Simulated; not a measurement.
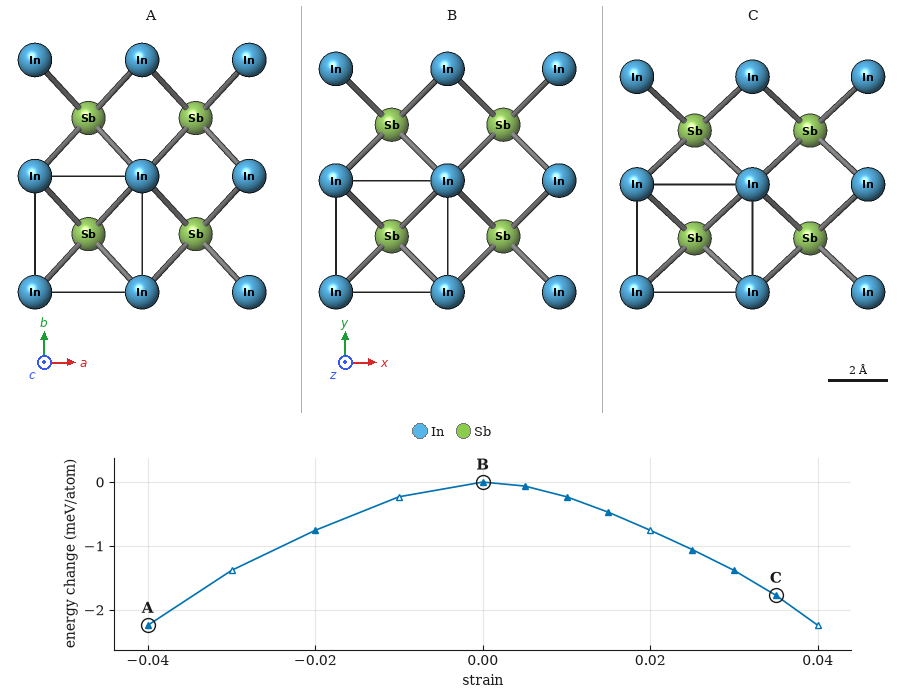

A scan of crystalline InSb (Pm-3m): the cell is strained along x and oppositely along y, with the atoms kept at their fractional coordinates. x, y and z are the Cartesian axes of the input. The lettered frames are marked on the plot. Hollow markers are points alike by symmetry, not computed again. Style: ball-and-stick. Shown: the cell of the calculation, repeated 2 × 2 × 1 with one cell outlined, along the c axis.

Method: DFT PBE+D3(BJ), scalar-relativistic, plane waves, PAW. Settings: plane-wave cutoff 420 eV; k-point mesh 12 × 12 × 12; occupations gaussian; smearing width 0.15 eV; no spin polarisation. Energies (free energies at the smearing named) are counted from the cell as listed in its source, which wasn't relaxed.

What does the scan show?

Of the computed points the lowest is at the strain −0.04 and 0.04 (by symmetry), −2.24 meV/atom. A local maximum lies at 0.00 (0.00 meV/atom). The energy is still falling at the end of the range, so the minimum along this coordinate lies there or beyond. At the ends of the scan the energy is −2.24 meV/atom (−0.04) and −2.24 meV/atom (0.04). The unrelaxed reference is under a pressure of −2.5 GPa. The distortion takes the space group from Pm-3m to Pmmm. At the strain −0.04 the cell of the drawing goes a 3.808 → 3.655 Å, b 3.808 → 3.960 Å.

The computed points:

| strain | energy change (meV/atom) |
| --- | --- |
| −0.040 | −2.24 |
| −0.030 | −1.38 |
| −0.020 | −0.75 |
| −0.010 | −0.23 |
| 0.000 | 0.00 |
| 0.005 | −0.06 |
| 0.010 | −0.23 |
| 0.015 | −0.47 |
| 0.020 | −0.75 |
| 0.025 | −1.06 |
| 0.030 | −1.38 |
| 0.035 | −1.77 |
| 0.040 | −2.24 |

Points that are alike by symmetry were computed once.

Time and hardware: 9 of the runs behind this (PBE+D3(BJ) single point; inputs of 2 atoms) needed 6.9 to 38 s of wall time each (median 24 s), on one thread of Intel Xeon at 2.7 GHz. Launch command: `dft run input.yaml --threads 1 --pin off --max-ram 2560MiB --backend cpu --events-out ev --progress --plain --runs-dir out`. The hosts were shared, and the program was a development build.
